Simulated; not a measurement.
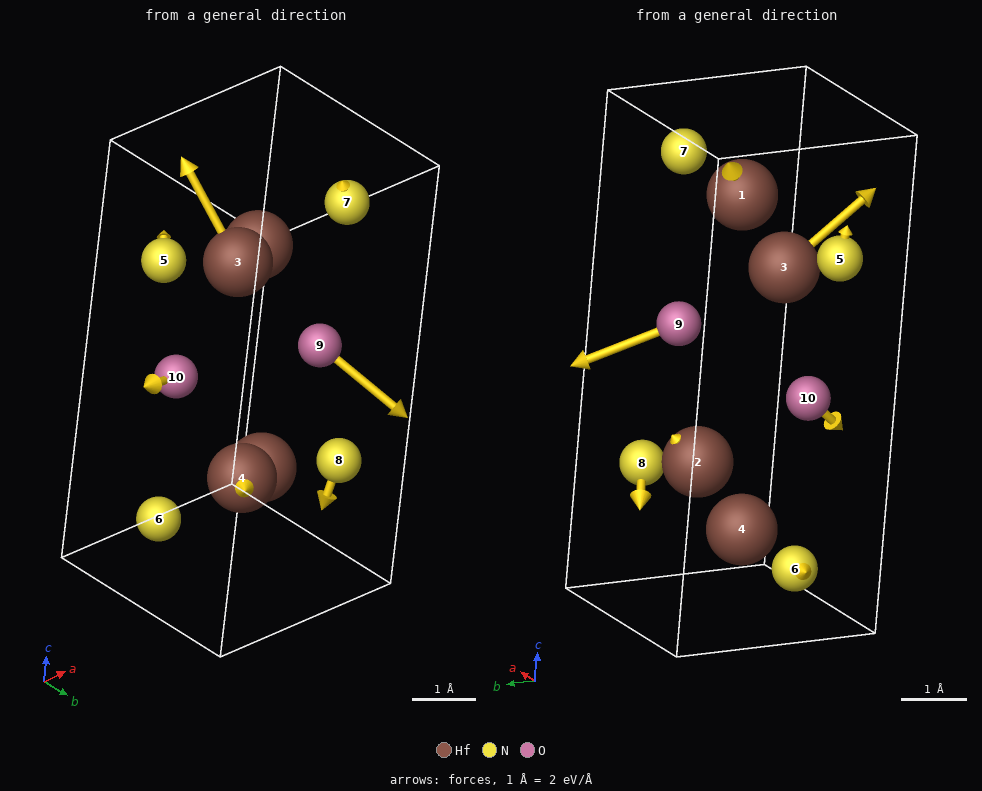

Shown here is a spheres-only view of the crystal, taken from two general directions. The simulation cell is outlined; an atom on or near a face, edge or corner is repeated at each equivalent position. The arrows are the computed forces on the atoms.

System: Hf2N2O. Results below were computed with DFT r2SCAN, scalar-relativistic, plane waves, PAW; the settings were 500 eV cutoff, k-points on an 8×8×4 grid, Gaussian smearing of 0.05 eV, no spin polarisation.

Would an optimiser stop at this geometry?

Answer. No. The atoms still feel forces of up to about 3 eV/Å, far above a usual threshold of 0.01 to 0.03 eV/Å.

The structure comes from a structure listed in the Materials Project. The cell was then strained or its atoms displaced on purpose. It was run through an electronic-structure code as a DFT input.

Cost: the r2SCAN single point behind this (10 atoms in its input) took 73 s of wall time on 2 threads of Intel Xeon 6975P-C (Granite Rapids), with a peak memory of 1.4 GiB. The host was shared, so the time is rough. The program was a development build.
